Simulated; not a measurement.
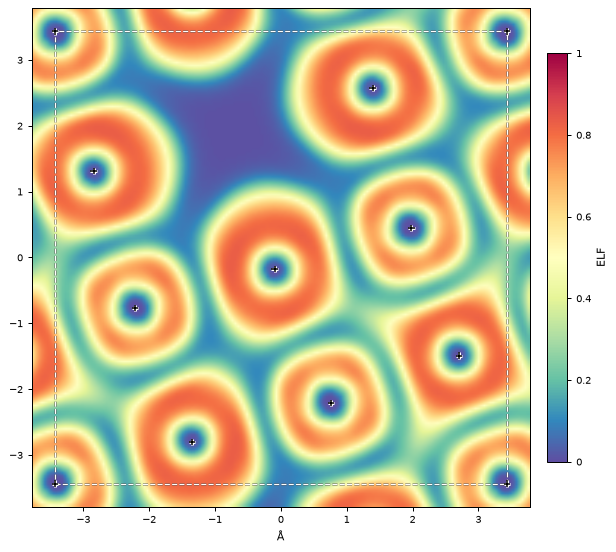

The ELF on a plane through atoms (crosses mark nuclei in the plane).

Level of theory: DFT r2SCAN, scalar-relativistic, plane waves, PAW.

Candidates:
A. Hf2Si, a = 6.56 Å, b = 6.56 Å, c = 5.17 Å, α = 90.00°, β = 90.00°, γ = 90.00°. Space group I4/mcm; a cell that goes back to a database of computed crystals (as listed there, or changed since), not necessarily the ambient phase.
B. Sn, a = 6.64 Å, b = 3.18 Å, c = 13.18 Å, α = 90.00°, β = 92.38°, γ = 90.00°. Space group C2/m; computed pressure about −4 GPa in this cell.
C. Ta4N5, a = 6.87 Å, b = 6.87 Å, c = 4.26 Å, α = 90.00°, β = 90.00°, γ = 90.00°. Space group I4/m; a cell that goes back to a database of computed crystals (as listed there, or changed since), not necessarily the ambient phase; computed without spin polarisation.

Q: Which candidate gave the map?

A: Candidate C: Ta4N5 on the (001) plane of the conventional cell, which holds Ta and N. Ta–N (2.07 Å): the ELF peaks at about 0.80 in the valence shell of N, 0.6 Å from its nucleus, and is about 0.20 at the midpoint; no localised pair shows between them. Ta–Ta (2.93 Å): the ELF is about 0.30 at the midpoint.

Wall-clock times: r2SCAN single point (4 atoms), 6.3 min on 2 threads; r2SCAN cell relaxation (2 runs, 6 to 9 atoms), 8.6 to 12 min each on 1 to 2 threads. They ran on Intel Xeon at 2.5 GHz (Skylake/Cascade Lake). The times give a sense of scale, and aren't a controlled comparison. The hosts were shared with other jobs. The program was a development build.
